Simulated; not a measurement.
## Run report: HfC, band-structure calculation

The run: band-structure calculation of HfC (I4/mmm, 2 atoms in the cell). Method and program: DFT, PBEsol, all-electron LAPW, scalar-relativistic, no spin polarisation.

The structure derives from an entry of the Crystallography Open Database. It belongs to a series of runs on one base structure; here: equal xx and yy strain of -1 %. Figures and captions count atoms from 1; the log counts them from 0 in places.

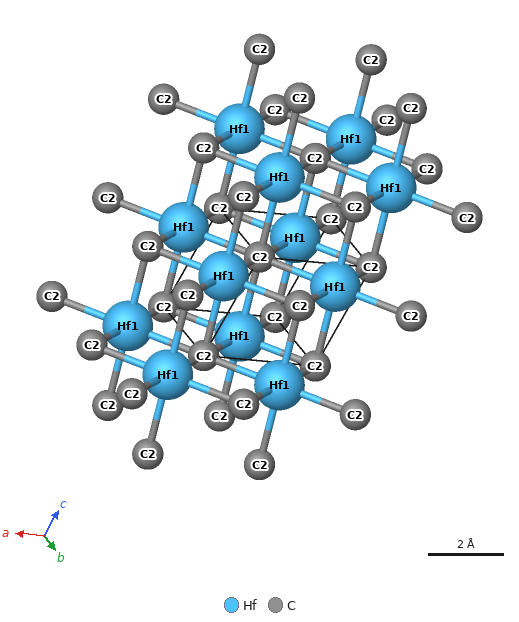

Fig. 1: The structure (ball-and-stick view of the reduced cell, repeated 2 × 2 × 2, seen at an oblique angle; bonded neighbours outside the cell are drawn too; atoms are numbered from 1 in the order of the input).

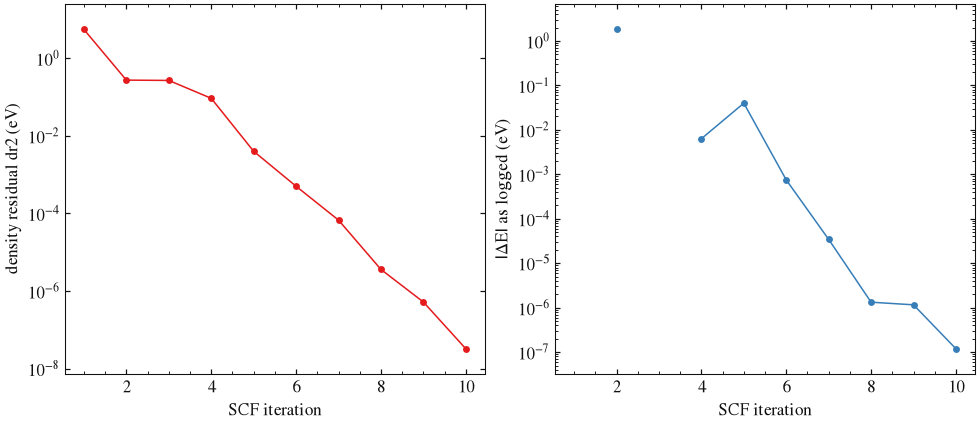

Fig. 2: Convergence of the self-consistent field: density residual dr2 and size of the energy change against the SCF iteration. The residual falls at every step.

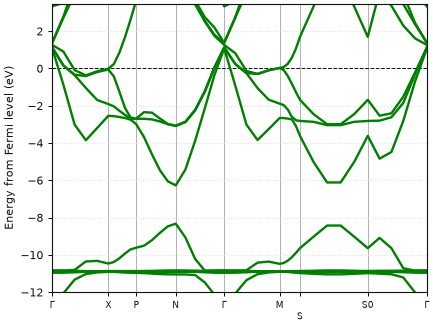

Fig. 3: Band structure along Γ–X–P–N–Γ–M–S–S0–Γ, with energies from the Fermi level. Bands cross the Fermi level: a metal at this level of theory.

The input and output of the run follow.

### The input
```yaml
crystal:
  lattice:
    - [0.0, 2.30175, 2.325]
    - [2.30175, 0.0, 2.325]
    - [2.30175, 2.30175, 0.0]
  atoms:
    - { symbol: Hf, position: [0.5, 0.5, 0.5] }
    - { symbol: C, position: [0.0, 0.0, 0.0] }
kpoints:
  mp_grid: { grid: [15, 15, 15] }
  band_path:
    path:
      - [0.0, 0.0, 0.0]
      - [0.0, 0.5, 0.5]
      - [0.25, 0.75, 0.5]
      - [0.0, 0.5, 0.0]
      - [0.0, 0.0, 0.0]
      - [0.5, 0.5, 0.0]
      - [0.3725125, 0.6274875, 0.0]
      - [-0.3725125, 0.3725125, 0.0]
      - [0.0, 0.0, 0.0]
    npoints: 5
scf:
  occupations: { method: fermi_dirac, width: 0.05 }
hamiltonian:
  xc: pbesol
  pseudopotentials: { kind: all_electron, lapw: { basis_error: 0.001 } }
output:
  forces: true
  stress: true
  eigenvalues: true
```

Launched with:
```bash
dft run input.yaml --threads 1 --pin off --max-ram 3072MiB --backend cpu --events-out ev --progress --plain --runs-dir out
```

### Log
```
LAPW: plane waves up to 9.010 Å⁻¹, error target 1.0e-3 eV per atom; small_component_spin mean_spin; C in spheres of 0.945 Å, 6 of its electrons in bands, Dirac shells []; Hf in spheres of 1.357 Å, 42 of its electrons in bands, Dirac shells [] (how accurate: hamiltonian.pseudopotentials.lapw.basis_error, Limitations)
Engine: dft, aarch64-unknown-linux-gnu
Pseudopotentials: kind: all_electron
Pseudopotential: Hf, LAPW, valence charge 42, lapw/all_electron/scalar/gaussian/Hf, Koelling and Harmon's equation, gaussian nucleus
Pseudopotential: C, LAPW, valence charge 6, lapw/all_electron/scalar/gaussian/C, Koelling and Harmon's equation, gaussian nucleus
Functional definition: PBEsol
  exchange = pbesol_x
  correlation = pbesol_c
Crystal: 2 atoms, lattice volume = 24.636 Å³
Basis set: ecut = 309.2726334718678 eV, 315 PW (Γ), exchange–correlation at level 2
Bands: 29, of which v1, the nominal top of the filled ones, is band 24 counted from 1 (23 counted from 0)
Symmetry: 16 space group operations
Space group: I4/mmm (ITA 139), of the structure as read, at distance tolerance 2.9e-5 Å
k-points: 288 of 3375
Non-local potential: Hf, projectors of the file, none
Non-local potential: C, projectors of the file, none
Initial density: superposition of atomic densities (chi_scale 0.1, normalization cell, long waves kept (reshape's long-wave potential 0.00 eV rms))
Initial wavefunctions: plane waves of lowest kinetic energy (no species holds an atomic orbital)
Functional: x = pbesol(κ = 0.804, μ = 0.12345679012345678), c = pbesol(β = 0.046)
iter 1 solved again at ethr=1.15e-2 eV; its pass at ethr=1.00e-1 eV (dr2=5.52e0 eV) is discarded
SCF iter   1: F=—  HF=-411163.415017 eV  |F-HF|=—  |Δ(HF+E_count)|=         —  Δρ=1.27e-1  dr2=5.52e0  ethr=1.15e-2  ⟨swp⟩=2.0  Hψ=49916  notcnv=0
preconditioner: auto → Kerker (q_TF=auto, 3.049 Å⁻¹)  [metal: Δε(μ)=0.046 eV  Ē_g=18.124 eV  σ=0.050 eV  W_gap=0.22  n_scr=14 (ndim 8)  ℏωp=39.6 eV  f_vac=0.000  D(μ)=0.12/eV (n_scr^D=0)]
iter 2 solved again at ethr=5.70e-4 eV; its pass at ethr=1.15e-2 eV (dr2=2.73e-1 eV) is discarded
SCF iter   2: F=—  HF=-411161.607759 eV  |F-HF|=—  |Δ(HF+E_count)|=    1.81e0  Δρ=3.01e-2  dr2=2.73e-1  ethr=5.70e-4  ⟨swp⟩=2.0  Hψ=42556  notcnv=0
SCF iter   3: F=—  HF=-411161.582827 eV  |F-HF|=—  |Δ(HF+E_count)|=         —  Δρ=2.76e-2  dr2=2.68e-1  ethr=5.69e-4  ⟨swp⟩=2.0  Hψ=25625  notcnv=0
the basis was enlarged: its passes take 268.4 KiB over the memory plan, 1 of 1 planned eigensolver slots
SCF iter   4: F=—  HF=-411161.576518 eV  |F-HF|=—  |Δ(HF+E_count)|=   6.31e-3  Δρ=1.60e-2  dr2=9.27e-2  ethr=5.58e-4  ⟨swp⟩=2.0  Hψ=23272  notcnv=0
SCF iter   5: F=—  HF=-411161.536724 eV  |F-HF|=—  |Δ(HF+E_count)|=   3.98e-2  Δρ=3.63e-3  dr2=3.99e-3  ethr=1.93e-4  ⟨swp⟩=2.7  Hψ=25956  notcnv=0
SCF iter   6: F=—  HF=-411161.535976 eV  |F-HF|=—  |Δ(HF+E_count)|=   7.48e-4  Δρ=1.20e-3  dr2=5.01e-4  ethr=8.32e-6  ⟨swp⟩=2.0  Hψ=24780  notcnv=0
SCF iter   7: F=—  HF=-411161.535942 eV  |F-HF|=—  |Δ(HF+E_count)|=   3.44e-5  Δρ=4.54e-4  dr2=6.71e-5  ethr=1.04e-6  ⟨swp⟩=2.0  Hψ=24783  notcnv=0
SCF iter   8: F=—  HF=-411161.535940 eV  |F-HF|=—  |Δ(HF+E_count)|=   1.33e-6  Δρ=1.14e-4  dr2=3.59e-6  ethr=1.40e-7  ⟨swp⟩=2.0  Hψ=24783  notcnv=0
SCF iter   9: F=—  HF=-411161.535939 eV  |F-HF|=—  |Δ(HF+E_count)|=   1.16e-6  Δρ=4.23e-5  dr2=5.19e-7  ethr=7.48e-9  ⟨swp⟩=2.7  Hψ=25371  notcnv=0
SCF iter  10: F=-411161.535939 eV  HF=-411161.535939 eV  |F-HF|=2.69e-8  |Δ(HF+E_count)|=   1.19e-7  Δρ=1.10e-5  dr2=3.23e-8  ethr=1.08e-9  ⟨swp⟩=2.7  Hψ=25349  notcnv=0
SCF 1 converged in 10 iterations: F = -411161.535939 eV  dr2 = 3.23e-8
NSCF: frozen V_eff on 41 k-points
SCF converged after 10 iterations
Free energy (F): -411161.535939 eV
Harris-Foulkes:  -411161.535939 eV  (|F-HF|=2.69e-8)
Internal energy: -411161.532938 eV  (E = F + TS)
E sigma→0 (E₀):  -411161.534438 eV
Entropy (-TS):   -0.003001 eV (-1.501 meV/atom)
Fermi energy:    20.761494 eV
--- Per-component energies (eV) ---
  E_band       = -4253.286435
  E_kinetic    = 457331.773027
  E_xc         = -8434.648949
  E_electrostatic = -860058.657016  (all electrons and nuclei)
  E_smearing   = -0.003001  (= −TS)
  E_closure    = 0.000000  (closes the sum)
  E_atoms      = -411142.005238  (free atoms, spherical and without spin; not in F)
  Σ components = -411161.535939   (vs F -411161.535939, Δ=0.00e0)
  Basis errors (estimates in eV, not in F): energy 3.6e-4 per atom: plane waves 3.2e-4 (1.8e-4 summed), levels above the bands 1.6e-64, relativity 2.7e-8, radial functions 3.8e-5, core shells 1.5e-7; eigenvalues (radial functions only) 3.8e-6; not estimated: angular momenta, meshes, grids; target (lapw.basis_error) 1.0e-3; muffin-tin radii C 0.945 Å, Hf 1.357 Å
--- Forces (eV/Å), atoms counted from 1 ---
  atom   1  Hf     0.00000000    -0.00000000    -0.00000000
  atom   2  C     -0.00000000     0.00000000    -0.00000000
  max |Σ_I F_I| component: 7.89e-31 eV/Å
--- Stress (GPa, compression-positive) ---
       -0.469516       0.000000       0.000000
        0.000000      -0.469516       0.000000
        0.000000       0.000000      -4.515816
  P = ⅓ Tr σ = -1.8183 GPa (-18.183 kbar)
--- Band table (eV; the first three rows and the last of 288) ---
  k-point 0: bands = ["-351.3442", "-351.3392", "-351.3392", "-242.4271", "-179.4311", "-179.4311", "-179.4270", "-179.4152", "-179.4098", "-40.2075", "-8.6669", "-8.6570", "-8.6570", "8.3704", "9.8180", "9.8212", "9.8258", "9.8258", "9.9127", "9.9139", "9.9139", "21.8340", "21.8884", "21.8884", "22.0230", "22.1335", "22.1335", "24.0911", "24.2360"]
  k-point 1: bands = ["-351.3442", "-351.3392", "-351.3392", "-242.4271", "-179.4311", "-179.4311", "-179.4270", "-179.4152", "-179.4098", "-40.2055", "-8.6952", "-8.6664", "-8.6600", "8.4839", "9.8197", "9.8238", "9.8282", "9.8286", "9.9104", "9.9112", "9.9137", "20.9832", "21.2272", "21.2821", "22.3349", "22.3874", "22.7050", "24.6765", "24.8228"]
  k-point 2: bands = ["-351.3442", "-351.3392", "-351.3392", "-242.4271", "-179.4311", "-179.4311", "-179.4270", "-179.4152", "-179.4098", "-40.2001", "-8.7901", "-8.6769", "-8.6684", "8.8091", "9.8245", "9.8327", "9.8366", "9.8386", "9.9033", "9.9036", "9.9140", "19.8287", "20.3389", "20.3900", "22.7195", "22.7603", "23.1548", "25.8758", "26.0328"]
  k-point 287: bands = ["-351.3442", "-351.3392", "-351.3392", "-242.4271", "-179.4311", "-179.4311", "-179.4270", "-179.4152", "-179.4098", "-40.1488", "-9.3020", "-8.9175", "-8.8971", "9.8528", "9.8555", "9.8571", "9.8671", "9.8804", "9.8838", "9.8852", "10.3575", "18.0899", "18.7341", "20.5868", "20.8773", "26.4615", "27.5487", "27.5843", "29.4436"]
```

### Key numbers

| quantity | value |
| --- | --- |
| outcome | converged |
| space group (tolerance 0.01 Å) | I4/mmm (139) |
| electrons in bands | 48 |
| free energy | −411161.5359 eV |
| Fermi energy | 20.761 eV |
| pressure | −1.82 GPa |
| electronic character | metal |
| largest force (length of the vector) | under 0.001 eV/Å |
| hardware | 1 thread of Arm Neoverse V1, 24 GiB of memory available, shared host |
| wall time | 70 s |
| peak memory | 0.84 GiB |

Spin–orbit coupling is left out, which matters for Hf.
